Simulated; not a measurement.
Consider LiSi₃₂ (cell with a defect).

```xyz
33
Lattice="-5.4701 5.4701 -5.4701 5.4701 5.4701 5.4701 5.4701 -5.4701 -5.4701" Properties=species:S:1:pos:R:3 pbc="T T T"
Si    4.0945   -1.3697   -4.0972
Si    1.3190    4.1517   -6.7878
Si    1.3704    1.3722   -4.0931
Si    4.0985    4.1004   -4.0932
Si    4.0986    1.3722   -1.3730
Si    6.8404    4.0964   -1.3689
Si    1.3745    6.8424   -4.0972
Si   -1.3716    4.0962   -4.0972
Si    1.3703    4.1004   -1.3729
Si    4.0945    6.8423   -1.3690
Si    1.3193    1.3212   -9.6183
Si    4.1496    4.1514    1.3218
Si   -4.0958    4.1005   -6.8390
Si    4.1497    1.3210   -6.7881
Si    6.8405    1.3763   -4.0972
Si    4.0986   -4.0939   -6.8391
Si    2.7344    0.0012   -2.7331
Si   -0.0357    5.5064   -5.4330
Si   -0.0005    2.7363   -2.7331
Si    2.7344    5.4712   -2.7331
Si    2.7344    2.7363   -0.0103
Si    0.0343    0.0362   -5.5030
Si    0.0117    8.2064   -2.7330
Si    2.7345   -0.0110   -8.2032
Si    5.5044   -0.0337   -5.4331
Si   -2.7356    2.7363   -5.4682
Si   -0.0129    2.7364   -8.2032
Si    8.2045    0.0135   -2.7330
Si    5.4346    5.4365   -5.5029
Si    2.7344    2.7363   -5.4559
Si    5.4695    2.7363   -2.7331
Si    2.7345   -2.7338   -5.4682
Li    2.7342    2.7367   -8.2025
```

Spin-polarised.

Theory: DFT PBE, scalar-relativistic, plane waves, PAW.

### Predict the valence pseudo-density and electron localisation function between the atoms.

Si–Si (2.35 Å): ρ is about 0.57 e/Å³ halfway; the ELF peaks at about 0.95 between the atoms.
Li–Si (2.45 Å): ρ is about 0.21 e/Å³ halfway; the ELF peaks at about 0.55 in the valence shell of Si, 1.1 Å from its nucleus, and is about 0.50 at the midpoint.
Si–Si (2.40 Å): the density is about 0.53 e/Å³ at the midpoint; the ELF peaks at about 0.95 between the atoms.
Li–Si (2.75 Å): the density is about 0.19 e/Å³ at the midpoint; the ELF peaks at about 0.70 in the valence shell of Si, 1.0 Å from its nucleus, and is about 0.55 at the midpoint.

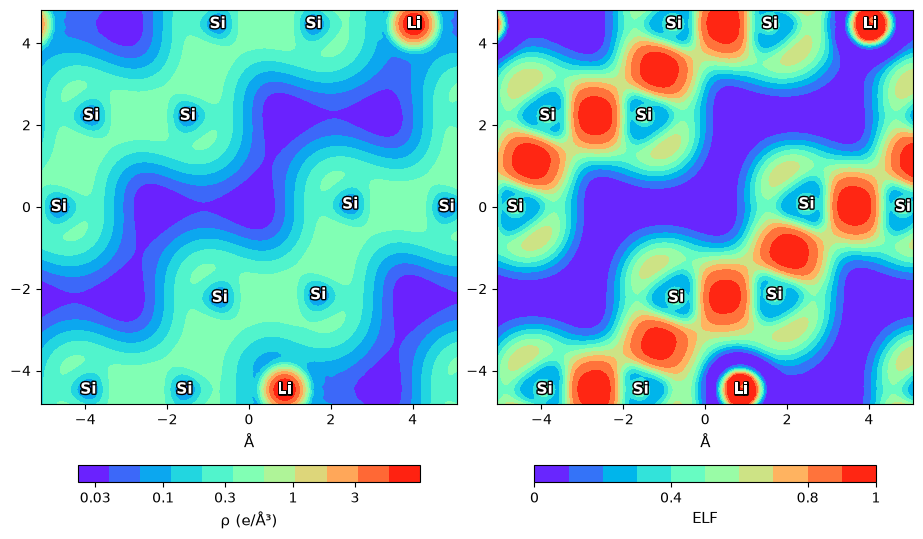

Computed valence pseudo-density and electron localisation function on the (11̄0) plane of the calculation cell, in this order. 

Core electrons are frozen (PAW), and the valence fields are smoothed inside the atomic spheres.

Run time: a run of the PBE relaxation behind this (33 atoms in its input) needed 1.9 min of wall time on 4 threads of Arm Neoverse V1, with a peak memory of 1.6 GiB. Command: `dft run input.yaml --threads 4 --pin off --max-ram 8192MiB --backend cpu --events-out ev --progress --plain --runs-dir out`. The host was shared with other jobs. The program was a development build.
